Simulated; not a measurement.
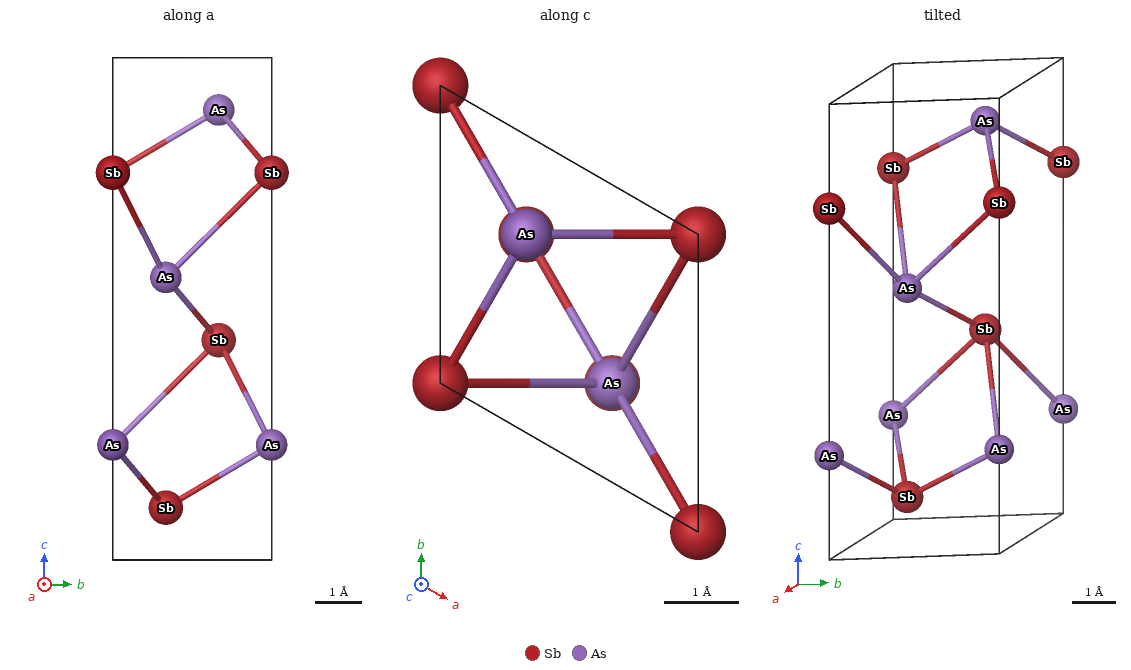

The figure gives a ball-and-stick picture of the atoms, viewed along the a axis, along the c axis and slightly off an axis. Lines trace the edges of the conventional unit cell.

### What composition does the cell have?

SbAs. The cell holds 3 Sb, 3 As, counting shared atoms by their share.

### State the lattice type.

Rhombohedral (trigonal R) lattice; the crystal system is trigonal.

### Which space group does it belong to?

R3m (No. 160), with Sb on 3a and As on 3a.

The structure was taken from a structure listed in the Materials Project. Earlier steps of the study may have refined or changed the cell and positions. It was the input of a calculation with the program.

A run of the PBE single point behind this (2 atoms in its input) took 9.3 s on 2 threads (processor not recorded). The program was a development build.
